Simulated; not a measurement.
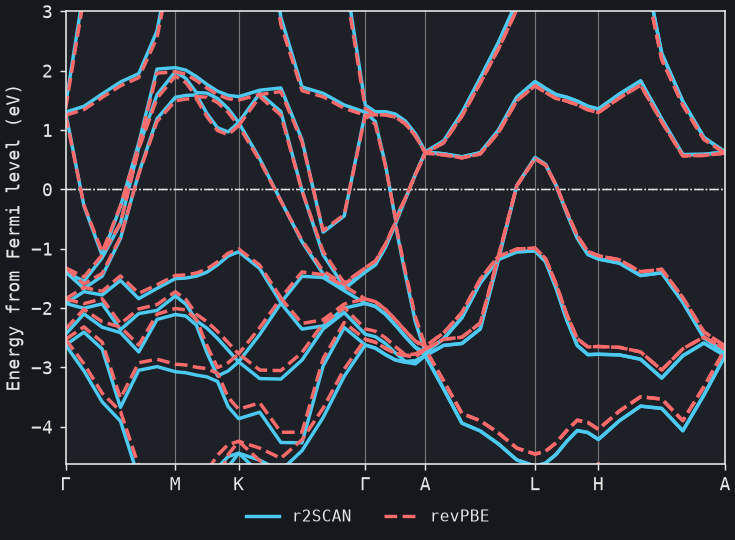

Band structures of hcp Ru, space group P6_3/mmc, 2 atoms in the cell (a = 2.706 Å, c = 4.282 Å (hexagonal axes)), by two methods on the same cell. Each is counted from its own Fermi level.

What changes from one method to the other?

Answer. Both give a metal. Levels within 1 eV of the Fermi level in either run differ by 0.02 eV on average and by 0.05 eV at most (between M and K). Filled levels 1 to 5 eV under it lie 0.11 eV higher on average in revPBE than in r2SCAN.

Settings. r2SCAN: all-electron LAPW, no spin polarisation, no spin-orbit coupling, 11×11×6 k mesh, Fermi-Dirac smearing of 0.05 eV. revPBE: all-electron LAPW, no spin polarisation, no spin-orbit coupling, 11×11×6 k mesh, Fermi-Dirac smearing of 0.05 eV.

The cell is at −2 GPa in r2SCAN and 8 GPa in revPBE.

Timing: of two timed runs behind this (inputs of 2 atoms), the shorter took 11 s of wall time and the longer 58 s, on one thread of Intel Xeon Platinum 8559C (Emerald Rapids) or Intel Xeon at 2.5 GHz (Skylake/Cascade Lake). The hosts were shared, and the program was a development build.
